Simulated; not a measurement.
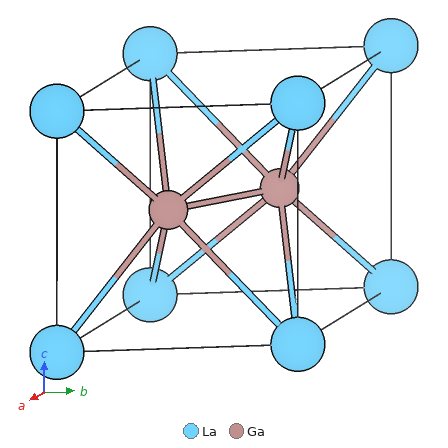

System: LaGa₂, space group P6/mmm (No. 191). The picture shows the conventional cell.

The given structure:
```xyz
3
Lattice="4.3092 0.0000 0.0000 -2.1546 3.7319 0.0000 0.0000 0.0000 4.4251" Properties=species:S:1:pos:R:3 pbc="T T T"
La    0.0000    0.0000    0.0000
Ga    2.1546    1.2440    2.2125
Ga    0.0000    2.4879    2.2125
```

One of the inputs:
```
crystal:
  lattice:
    - [4.3235178309, 0.0, 0.0]
    - [-2.1617589155, 3.7442762753, 0.0]
    - [0.0, 0.0, 4.4398014369]
  atoms:
    - { symbol: La, position: [0.0, 0.0, 0.0] }
    - { symbol: Ga, position: [0.6666666667, 0.3333333333, 0.5] }
    - { symbol: Ga, position: [0.3333333333, 0.6666666667, 0.5] }
kpoints:
  mp_grid: { grid: [11, 11, 9] }
scf:
  occupations: { method: fermi_dirac, width: 0.05 }
hamiltonian:
  xc: pbesol
  pseudopotentials: { kind: paw }
output:
  forces: true
  stress: true
  eigenvalues: true
  efg: { contact_densities: true }
  write_density: true
  write_potential: true
  elf: true
  volumetric_format: npy
```

Launched with:
```bash
dft run input.yaml --threads 1 --pin off --max-ram 4096MiB --backend cpu --events-out ev --progress --plain --runs-dir out
```

Method: periodic Kohn-Sham DFT of a crystal at fixed atoms, scaled to the stated factor times the given cell; pressure positive in compression. Level: PBEsol.

- method: frozen-core PAW
- relativity: scalar
- k mesh: 11×11×9
- occupations: Fermi–Dirac
- smearing width: 0.05 eV
- wave cutoff: 420 eV
- PAW set: soft_2

V(given) is 23.72 Å³/atom.

Describe the result: the pressure and largest field gradient Vzz against V/V(given). The V/V(given) takes the values 0.94, 0.98, 1.01, 1.04.

The pressure falls from 2.867 GPa at V/V(given) 0.94 to −4.310 GPa at 1.04, and changes sign near 0.97. The largest field gradient Vzz falls from 4.097 1e21 V/m² at V/V(given) 0.94 to 3.575 1e21 V/m² at 1.04.

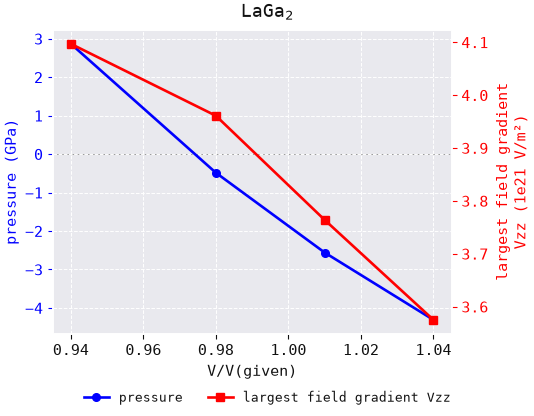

Caveats: PAW files made with PBE; field gradient without spin-orbit coupling on heavy atoms; no gap: field gradients move with the k mesh; no spin-orbit coupling on heavy atoms; the atomic fractions, and in a volume scan the shape, are frozen while scaling, which makes layered, chain and framework solids too stiff.

Cost: 4 timed runs behind this (inputs of 3 atoms) needed 19 to 25 s of wall time each, on one thread of Intel Xeon at 2.5 GHz (Skylake/Cascade Lake). The hosts were shared with other jobs. The program was a development build.
